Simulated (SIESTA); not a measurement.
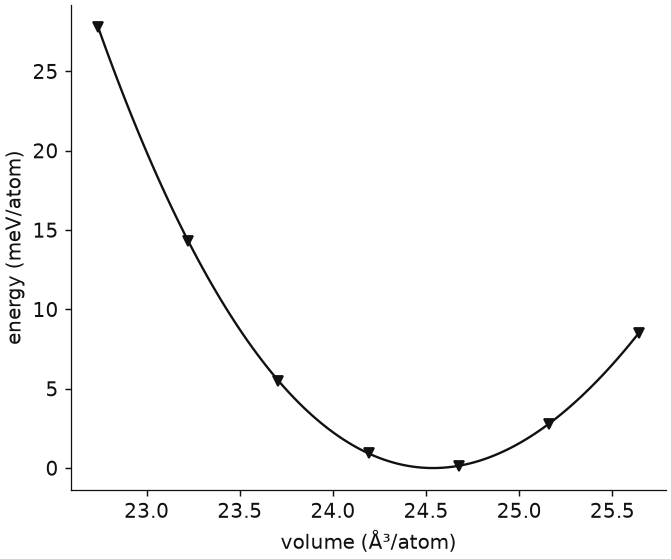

Plotted: energy against volume for SnS, space group Pnma (No. 62).

The given structure:
```
CELL_PARAMETERS angstrom
11.20000 0.00000 0.00000
0.00000 3.98700 0.00000
0.00000 0.00000 4.33400
ATOMIC_POSITIONS crystal
Sn 0.88060 0.75000 0.88020
Sn 0.61940 0.25000 0.38020
Sn 0.38060 0.75000 0.61980
Sn 0.11940 0.25000 0.11980
S 0.14920 0.75000 0.52070
S 0.35080 0.25000 0.02070
S 0.64920 0.75000 0.97930
S 0.85080 0.25000 0.47930
```

Method: DFT in numerical atomic orbitals with pseudopotentials, no spin polarisation; energies at scaled volumes of the given cell, shape and fractions fixed, counted from the fit's minimum, third-order Birch-Murnaghan fit (SIESTA 5.4.2). Level: PBEsol.

k mesh 3×7×6; occupations Fermi–Dirac; smearing width 0.05 eV; potentials PseudoDojo 0.4 standard, converted to PSML; program settings basis DZP, mesh cutoff 500 Ry.

This calculation gives: equilibrium volume 24.54 Å³/atom and bulk modulus 59.2 GPa.

Now the level changes from PBEsol to AM05. What happens?

The equilibrium volume rises from 24.54 to 24.68 Å³/atom (+0.6 %) and the bulk modulus falls from 59.2 to 56.2 GPa (−5.1 %).

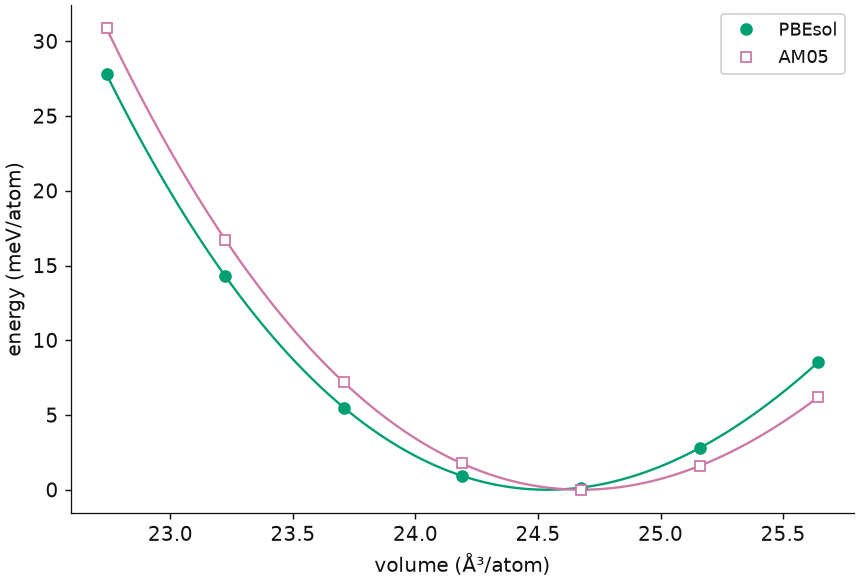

The two results together.

For both, limits of the calculation: mulliken charges of long orbitals; the atomic fractions, and in a volume scan the shape, are frozen while scaling, which makes layered, chain and framework solids too stiff.

V0 and the bulk modulus come from third-order Birch–Murnaghan fits.

Wall-clock times with 8 atoms in the input: PBEsol single point (7 runs), 2.2 to 2.4 min each; AM05 single point (7 runs), 2.2 to 2.4 min each; PBEsol equation of state, 16 min; AM05 equation of state, 16 min. They ran on one thread of Arm Neoverse V1. Each time covers all that its run computed. The hosts were shared with other jobs, which can slow a run.
